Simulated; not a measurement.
# WC (P1): convergence with k mesh

Aim: find how far k mesh must go before the results for WC settle, at r2SCAN. This setting moves, with any that are tied to it; all else stays.

Everything below comes from runs of the program. Logs are shortened: lines on timing, memory, paths and dates and some standing lists are left out, and cuts for length are marked.

## Step 1: The cell of the first run

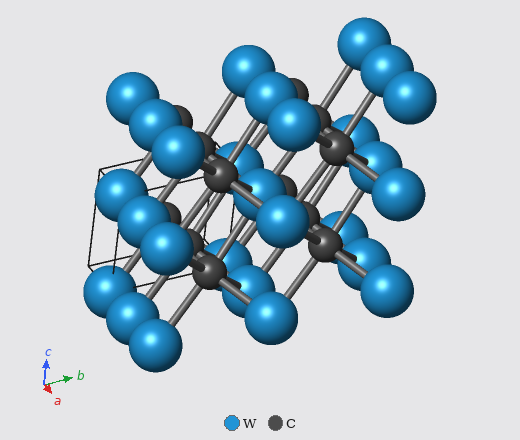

The structure, seen slightly off an axis (tungsten blue, carbon dark grey).

The cell is a database's computed one.

The cell isn't the ideal one: atoms moved at random, drawn with an rms of 0.05 Å.

## Step 2: With k mesh 3 × 3 × 3

File input.yaml:

```yaml
crystal:
  lattice:
    - [0.0, 2.192684, 2.192684]
    - [2.192684, 0.0, 2.192684]
    - [2.192684, 2.192684, 0.0]
  atoms:
    - { symbol: W, position: [-0.017418, -0.004818, 0.002798] }
    - { symbol: C, position: [0.517446, 0.505944, 0.486775] }
hamiltonian:
  xc: r2scan
  pseudopotentials: { kind: paw }
kpoints:
  mp_grid: { grid: [3, 3, 3] }
scf:
  occupations: { method: gaussian, width: 0.05 }
output:
  forces: true
  stress: true
  eigenvalues: true
```

Potentials or basis: built-in PAW.

Command:

```console
dft run input.yaml --threads 2 --pin off --max-ram 5632MiB --backend cpu --events-out ev --progress --plain --runs-dir out
```

Output:

```text
Warning: RAYON_NUM_THREADS=2 ignored (pool sized by the plan → 2); use --threads N
Engine: dft, aarch64-unknown-linux-gnu
Pseudopotentials: kind: paw
Pseudopotential: W, paw, valence charge 14, recommended cutoff 500 eV (meta_gga), W.paw
Pseudopotential: C, paw, valence charge 4, recommended cutoff 500 eV (meta_gga), C.paw
Functional definition: r2SCAN
  parameter k0 = 0.174
  parameter k1 = 0.065
  parameter a1 = 4.9479
  exchange = r2scan_x(k0 = k0, k1 = k1, a1 = a1)
  correlation = r2scan_c
Crystal: 2 atoms, lattice volume = 21.084 Å³
Basis set: ecut = 500 eV, 531 PW (Γ), exchange–correlation on 96×96×96 points (64 copies of the dense FFT grid, shifted against one another)
Bands: 13, of which v1, the nominal top of the filled ones, is band 9 counted from 1 (8 counted from 0)
Symmetry: 1 space group operations
Space group: P1 (ITA 1), of the structure as read, at distance tolerance 2.8e-5 Å
k-points: 14 of 27 (time reversal used)
Non-local potential: W, projectors of the file, l = 0: 3, l = 1: 2, l = 2: 2, l = 3: 1
Non-local potential: C, projectors of the file, l = 0: 2, l = 1: 2, l = 2: 1
PAW form: soft (Blöchl's): semilocal exchange-correlation on the pseudo side does not see the compensation charge
PAW frozen core: W, regenerated for the run's functional (the file was generated under x = pbe(κ = 0.804, μ = 0.2195149727645171), c = pbe(β = 0.06672455060314922))
PAW frozen core: C, regenerated for the run's functional (the file was generated under x = pbe(κ = 0.804, μ = 0.2195149727645171), c = pbe(β = 0.06672455060314922))
PAW one-centre angular grid: W, 590 points (default); XC on 160 Gauss nodes
PAW one-centre angular grid: C, 302 points (default); XC on 239 of its mesh's 2573 points in the sphere
Initial density: superposition of atomic densities (neutral atoms: chi_scale 0, normalization atom), corrected by the library's trained network
Initial wavefunctions: pseudopotential atomic-orbital guess
Functional: x = r2scan, c = r2scan; τ floored in thin density (d = 2e-4 eV/Å³)
SCF iter   1: F=—  HF=-10647.511394 eV  |F-HF|=—  |Δ(HF+E_count)|=         —  Δρ=1.36e-2  dr2=4.03e-2  dr2_τ=2.06e-1  ethr=1.77e-3  ⟨swp⟩=6.0  Hψ=975  notcnv=0
preconditioner: auto → none  [metal: Δε(μ)=0.021 eV  Ē_g=10.209 eV  σ=0.050 eV  W_gap=0.23  n_scr=8 (ndim 8)  ℏωp=25.6 eV  f_vac=0.000  D(μ)=9.58/eV (n_scr^D=282)  sad-step TF]
SCF iter   2: F=—  HF=-10647.565058 eV  |F-HF|=—  |Δ(HF+E_count)|=   5.37e-2  Δρ=8.33e-3  dr2=1.11e-2  dr2_τ=9.60e-4  ethr=2.24e-4  ⟨swp⟩=2.0  Hψ=420  notcnv=0
SCF iter   3: F=—  HF=-10647.566552 eV  |F-HF|=—  |Δ(HF+E_count)|=   1.49e-3  Δρ=2.21e-3  dr2=6.27e-4  dr2_τ=1.59e-4  ethr=6.18e-5  ⟨swp⟩=2.0  Hψ=302  notcnv=0
SCF iter   4: F=—  HF=-10647.566675 eV  |F-HF|=—  |Δ(HF+E_count)|=   1.23e-4  Δρ=2.07e-3  dr2=4.37e-4  dr2_τ=4.85e-5  ethr=3.48e-6  ⟨swp⟩=2.8  Hψ=298  notcnv=0
SCF iter   5: F=—  HF=-10647.566692 eV  |F-HF|=—  |Δ(HF+E_count)|=   1.70e-5  Δρ=9.27e-4  dr2=8.54e-5  dr2_τ=7.76e-6  ethr=2.43e-6  ⟨swp⟩=1.0  Hψ=182  notcnv=0
SCF iter   6: F=—  HF=-10647.566723 eV  |F-HF|=—  |Δ(HF+E_count)|=   3.10e-5  Δρ=5.89e-4  dr2=3.81e-5  dr2_τ=3.06e-6  ethr=4.74e-7  ⟨swp⟩=2.7  Hψ=308  notcnv=0
SCF iter   7: F=—  HF=-10647.566730 eV  |F-HF|=—  |Δ(HF+E_count)|=   6.48e-6  Δρ=1.42e-4  dr2=2.05e-6  dr2_τ=2.50e-7  ethr=2.12e-7  ⟨swp⟩=2.9  Hψ=319  notcnv=0
SCF iter   8: F=—  HF=-10647.566730 eV  |F-HF|=—  |Δ(HF+E_count)|=   1.59e-7  Δρ=4.92e-5  dr2=2.62e-7  dr2_τ=4.47e-8  ethr=1.14e-8  ⟨swp⟩=2.4  Hψ=301  notcnv=0
SCF iter   9: F=—  HF=-10647.566730 eV  |F-HF|=—  |Δ(HF+E_count)|=   6.05e-8  Δρ=3.51e-5  dr2=1.05e-7  dr2_τ=1.40e-8  ethr=5.56e-10  ⟨swp⟩=4.9  Hψ=655  notcnv=0
SCF iter  10: F=-10647.566730 eV  HF=-10647.566730 eV  |F-HF|=3.56e-9  |Δ(HF+E_count)|=   3.29e-8  Δρ=2.00e-5  dr2=3.60e-8  dr2_τ=1.19e-9  ethr=5.56e-10  ⟨swp⟩=4.6  Hψ=623  notcnv=0
SCF 1 converged in 10 iterations: F = -10647.566730 eV  dr2 = 3.60e-8
SCF converged after 10 iterations
Free energy (F): -10647.566730 eV
Harris-Foulkes:  -10647.566730 eV  (|F-HF|=3.56e-9)
Internal energy: -10647.556699 eV  (E = F + TS)
E sigma→0 (E₀):  -10647.561714 eV
Entropy (-TS):   -0.010031 eV (-5.016 meV/atom)
Fermi energy:    21.535389 eV
--- Per-component energies (eV) ---
  E_band       = -77.250517
  E_kinetic    = 543.006902
  E_local      = -663.385830  (includes V_loc(G=0)·N_el)
  E_nonlocal   = 27.154981
  E_hartree    = 232.384007
  E_xc         = -297.163129
  E_vxc        = -326.000601  (∫ρ·V_xc dr)
  E_paw        = -8693.714767  (= ΣΔE_a)
  E_vpaw       = -139.495908  (= ΣTr[D̂ρ^β])
  E_aug_tail   = -0.000045  (compensation charges beyond the density's cutoff)
  E_vtau       = 16.702393  (kinetic-family band-sum trace: ∫τ·v_τ [+ j·A + Jᵃ·Aᵃ] dr)
  E_ewald      = -1795.226096
  E_core_change = -0.612723  (= ΣΔE_core)
  E_smearing   = -0.010031  (= −TS)
  E_closure    = -0.000000  (closes the sum)
  Σ components = -10647.566730   (vs F -10647.566730, Δ=0.00e0)
--- Forces (eV/Å), atoms counted from 1 ---
  atom   1  W     -0.14779815     0.45330740     0.75499540
  atom   2  C      0.14777807    -0.45332366    -0.75498986
  max |Σ_I F_I| component: 2.01e-5 eV/Å
--- Stress (GPa, compression-positive) ---
        3.969458       0.206419      -0.059279
        0.206421       4.304408       0.926565
       -0.059276       0.926566       4.742635
  P = ⅓ Tr σ = 4.3388 GPa (43.388 kbar)
--- Band table (eV; the first three rows and the last of 14) ---
  k-point 0: bands = ["-55.6961", "-19.1125", "-19.0500", "-19.0479", "5.1456", "18.5573", "18.5921", "18.9317", "19.6275", "20.5284", "21.0863", "21.3294", "21.9069"]
  k-point 1: bands = ["-55.6657", "-19.5476", "-19.1337", "-19.0987", "7.9048", "13.7322", "15.5634", "15.6326", "21.5168", "21.5543", "22.5319", "28.6417", "28.6896"]
  k-point 2: bands = ["-55.6657", "-19.5498", "-19.1300", "-19.1006", "7.9063", "13.7281", "15.5740", "15.6425", "21.5065", "21.5445", "22.5267", "28.6456", "28.6731"]
  k-point 13: bands = ["-55.6454", "-19.4840", "-19.4424", "-19.2204", "8.6157", "13.6581", "15.4744", "15.9402", "21.2336", "22.6261", "24.4129", "26.3030", "28.6884"]
```

Run time: 1.6 s. Hardware: 2 threads of Arm Neoverse V2, shared host; peak memory 0.32 GiB.

What came out:

| Property | Result |
| --- | --- |
| Free energy | -10647.5667 eV |
| Pressure | 4.3 GPa |
| Largest force | 0.893 eV/Å |
| Band gap on the k mesh | none (metal or under the smearing width) |

## Step 3: With k mesh 4 × 4 × 4

Changes to input.yaml since step 2:

```diff
@@ -12,3 +12,3 @@
 kpoints:
-  mp_grid: { grid: [3, 3, 3] }
+  mp_grid: { grid: [4, 4, 4] }
 scf:
```

Potentials or basis: built-in PAW.

Command:

```console
dft run input.yaml --threads 2 --pin off --max-ram 5632MiB --backend cpu --events-out ev --progress --plain --runs-dir out
```

Run time: 1.8 s. Hardware: 2 threads of Arm Neoverse V2, shared host; peak memory 0.33 GiB.

Results:

- Free energy: -10648.4066 eV
- Pressure: -4.6 GPa
- Largest force: 0.925 eV/Å
- Band gap on the k mesh: none (metal or under the smearing width)

## Step 4: With k mesh 5 × 5 × 5

Changes to input.yaml since step 3:

```diff
@@ -12,3 +12,3 @@
 kpoints:
-  mp_grid: { grid: [4, 4, 4] }
+  mp_grid: { grid: [5, 5, 5] }
 scf:
```

Command:

```console
dft run input.yaml --threads 2 --pin off --max-ram 5632MiB --backend cpu --events-out ev --progress --plain --runs-dir out
```

Wall time 2.8 s (2 threads of Arm Neoverse V2, shared host); peak memory 0.36 GiB.

Results:

```
Free energy            : -10648.3303 eV
Pressure               : -4.0 GPa
Largest force          : 0.940 eV/Å
Band gap on the k mesh : none (metal or under the smearing width)
```

## Step 5: With k mesh 6 × 6 × 6

Changes to input.yaml since step 4:

```diff
@@ -12,3 +12,3 @@
 kpoints:
-  mp_grid: { grid: [5, 5, 5] }
+  mp_grid: { grid: [6, 6, 6] }
 scf:
```

Command:

```console
dft run input.yaml --threads 2 --pin off --max-ram 5632MiB --backend cpu --events-out ev --progress --plain --runs-dir out
```

It took 3.2 s on 2 threads of Arm Neoverse V2, shared host; peak memory 0.38 GiB.

Results:

| Item | Value |
| --- | --- |
| Free energy | -10648.2309 eV |
| Pressure | -2.6 GPa |
| Largest force | 0.797 eV/Å |
| Band gap on the k mesh | none (metal or under the smearing width) |

## Step 6: With k mesh 8 × 8 × 8

Changes to input.yaml since step 5:

```diff
@@ -12,3 +12,3 @@
 kpoints:
-  mp_grid: { grid: [6, 6, 6] }
+  mp_grid: { grid: [8, 8, 8] }
 scf:
```

Potentials or basis: built-in PAW.

Command:

```console
dft run input.yaml --threads 2 --pin off --max-ram 5632MiB --backend cpu --events-out ev --progress --plain --runs-dir out
```

Run time: 8.8 s. Hardware: 2 threads of Arm Neoverse V2, shared host; peak memory 0.47 GiB.

It converged, with:

```yaml
Free_energy: -10648.2835 eV
Pressure: -3.1 GPa
Largest_force: 0.551 eV/Å
Band_gap_on_the_k_mesh: none (metal or under the smearing width)
```

## Step 7: With k mesh 9 × 9 × 9

Changes to input.yaml since step 6:

```diff
@@ -12,3 +12,3 @@
 kpoints:
-  mp_grid: { grid: [8, 8, 8] }
+  mp_grid: { grid: [9, 9, 9] }
 scf:
```

Command:

```console
dft run input.yaml --threads 2 --pin off --max-ram 5632MiB --backend cpu --events-out ev --progress --plain --runs-dir out
```

Wall time 8.6 s (2 threads of Arm Neoverse V2, shared host); peak memory 0.48 GiB.

The run converged. Its results:

```
Free energy            : -10648.2761 eV
Pressure               : -3.1 GPa
Largest force          : 0.547 eV/Å
Band gap on the k mesh : none (metal or under the smearing width)
```

## Step 8: With k mesh 12 × 12 × 12

Changes to input.yaml since step 7:

```diff
@@ -12,3 +12,3 @@
 kpoints:
-  mp_grid: { grid: [9, 9, 9] }
+  mp_grid: { grid: [12, 12, 12] }
 scf:
```

Command:

```console
dft run input.yaml --threads 2 --pin off --max-ram 5632MiB --backend cpu --events-out ev --progress --plain --runs-dir out
```

It took 19 s on 2 threads of Arm Neoverse V2, shared host; peak memory 0.67 GiB.

It converged, with:

- Free energy: -10648.3021 eV
- Pressure: -3.5 GPa
- Largest force: 0.713 eV/Å
- Band gap on the k mesh: none (metal or under the smearing width)

## Step 9: With k mesh 14 × 14 × 14

Changes to input.yaml since step 8:

```diff
@@ -12,3 +12,3 @@
 kpoints:
-  mp_grid: { grid: [12, 12, 12] }
+  mp_grid: { grid: [14, 14, 14] }
 scf:
```

Potentials or basis: built-in PAW.

Command:

```console
dft run input.yaml --threads 2 --pin off --max-ram 5632MiB --backend cpu --events-out ev --progress --plain --runs-dir out
```

Wall time 30 s (2 threads of Arm Neoverse V2, shared host); peak memory 0.86 GiB.

Results (log left out):

| Property | Result |
| --- | --- |
| Free energy | -10648.2922 eV |
| Pressure | -3.3 GPa |
| Largest force | 0.676 eV/Å |
| Band gap on the k mesh | none (metal or under the smearing width) |

## Step 10: With k mesh 17 × 17 × 17

Changes to input.yaml since step 9:

```diff
@@ -12,3 +12,3 @@
 kpoints:
-  mp_grid: { grid: [14, 14, 14] }
+  mp_grid: { grid: [17, 17, 17] }
 scf:
```

Command:

```console
dft run input.yaml --threads 2 --pin off --max-ram 5632MiB --backend cpu --events-out ev --progress --plain --runs-dir out
```

It took 53 s on 2 threads of Arm Neoverse V2, shared host; peak memory 1.3 GiB.

It converged, with:

```yaml
Free_energy: -10648.2958 eV
Pressure: -3.4 GPa
Largest_force: 0.664 eV/Å
Band_gap_on_the_k_mesh: none (metal or under the smearing width)
```

## Step 11: Summary

```
      k mesh  energy less the tightest run, at zero smearing (meV/atom)  pressure (GPa)  largest force (eV/Å)  SCF cycles  CPU time (s)  peak memory (GiB)
   3 × 3 × 3                                                     366.70            4.34                 0.893          10           2.9               0.32
   4 × 4 × 4                                                     -55.26           -4.61                 0.925           7           3.3               0.33
   5 × 5 × 5                                                     -16.89           -3.99                 0.940           6           5.3               0.36
   6 × 6 × 6                                                      32.77           -2.61                 0.797           7           6.2               0.38
   8 × 8 × 8                                                       6.41           -3.11                 0.551           7            17               0.47
   9 × 9 × 9                                                      10.25           -3.07                 0.547           7            17               0.48
12 × 12 × 12                                                      -3.30           -3.46                 0.713           7            38               0.67
14 × 14 × 14                                                       1.96           -3.34                 0.676           7            60               0.86
17 × 17 × 17                                                       0.00           -3.37                 0.664           7           100                1.3
```

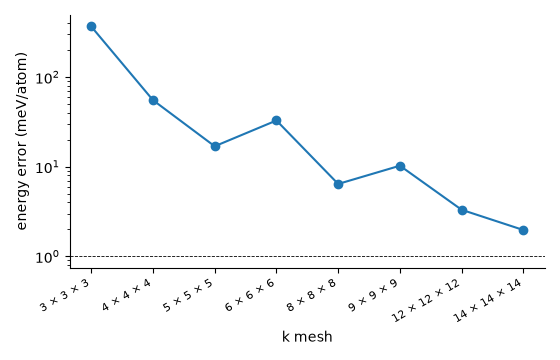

Size of the energy error against the tightest run, which is left out; errors under 0.01 meV/atom are drawn at 0.01, and the dashed line marks 1 meV/atom.

Against the tightest run, the pressure stays within 0.1 GPa from 12 × 12 × 12 on. Not settled before the last step: the energy (to 1 meV/atom), the largest force (to 0.005 eV/Å). Meshes of other sizes hit other points, so gaps and Fermi surfaces needn't settle smoothly. The tightest run that finished is the yardstick and may itself not be fully converged.
